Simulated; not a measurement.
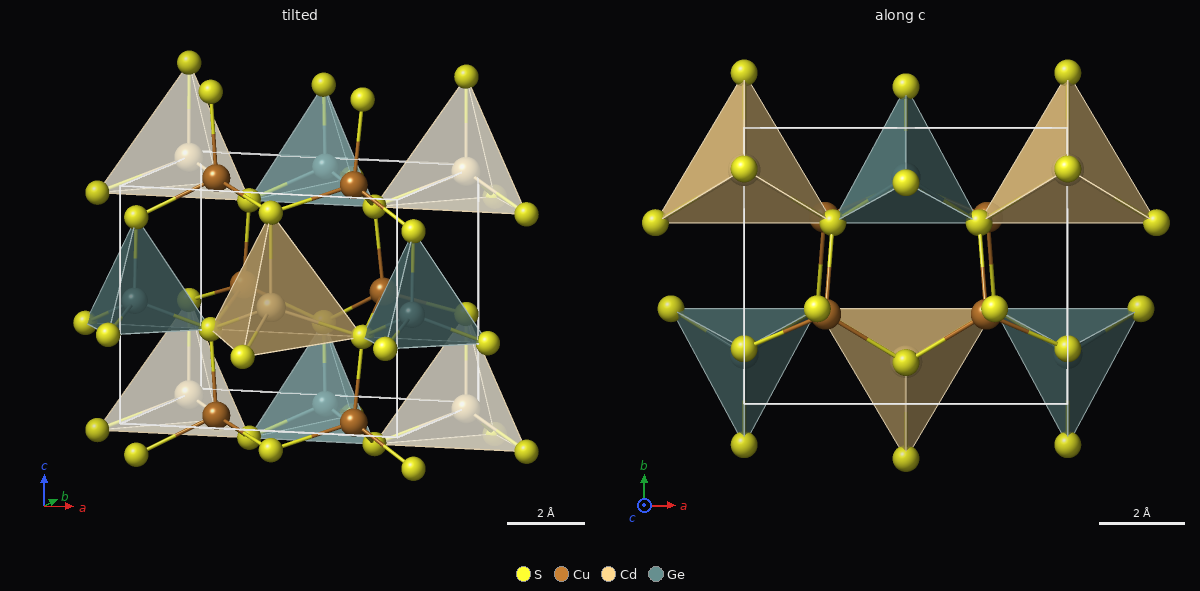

Polyhedral representation of a periodic structure, projected slightly off an axis and along the c axis. The parallelepiped is the conventional unit cell. A few atoms beyond the faces are included. Cell: a = 7.64 Å, b = 6.51 Å, c = 6.26 Å, α = 90.00°, β = 90.00°, γ = 90.00°.

About the cell: it is a structure as deposited in the Crystallography Open Database, scaled to 98.1 % of the listed volume, and it is unrelaxed. It was run through an electronic-structure code as a DFT input.

> Explain the picture.

It has the composition CdCu2GeS4. The atoms follow space group Pmn2_1 (No. 31); the Bravais lattice is primitive orthorhombic. The cell has 16 atoms, namely 2 Cd, 4 Cu, 2 Ge, 8 S. The polyhedra are CdS4 tetrahedra and GeS4 tetrahedra; they share corners. Each S has two Cu, one Cd and one Ge in a distorted tetrahedral arrangement (about 2.3 Å to Cu, 2.5 to 2.6 Å to Cd, 2.2 Å to Ge). Around each Cu lie four S in a tetrahedral arrangement at about 2.3 Å. Cd bonds to four S in a tetrahedral arrangement at about 2.5 to 2.6 Å. About every Ge there are four S in a tetrahedral arrangement at about 2.2 Å. The bonds build a three-dimensional framework.

Results below were computed with DFT, PAW plane waves, r2SCAN; the settings were a cutoff energy of 500 eV, 4×4×4 k-mesh, cold smearing of 0.12 eV, no spin polarisation.

> Is it conducting or gapped at this level?

A semiconductor at this level, with a gap of 1.08 eV on the k-mesh.

> What charge does Bader's analysis assign to each element?

Cd +0.95 e; Cu +0.54 e; Ge +1.43 e; S -0.86 e.

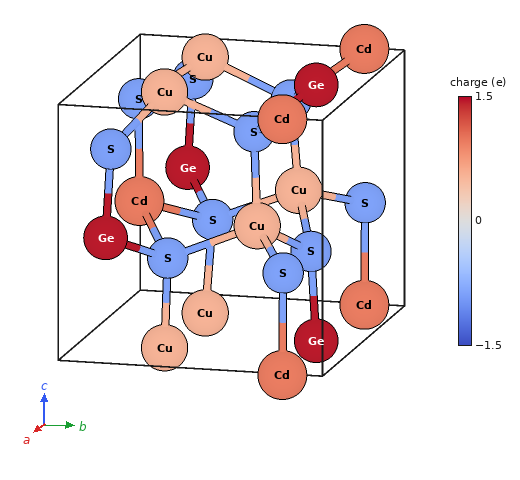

The atoms coloured by those charges. The run's cell of 16 atoms is drawn.

> Is this the optimised geometry for these settings?

No. The largest force is 0.92 eV/Å, on S. The pressure is 2.1 GPa, so the cell would expand. The stress isn't hydrostatic: its largest component is 3.2 GPa in size.

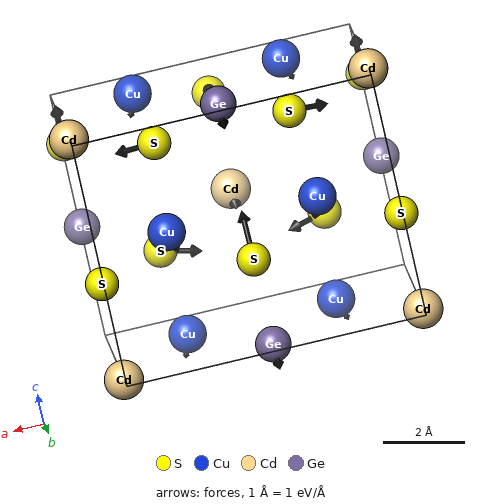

The forces as arrows. The run's cell of 16 atoms is drawn.

Cost: the run behind this (16 atoms in its input) took 6.6 min of wall time on one thread (processor not recorded). The program was a development build.
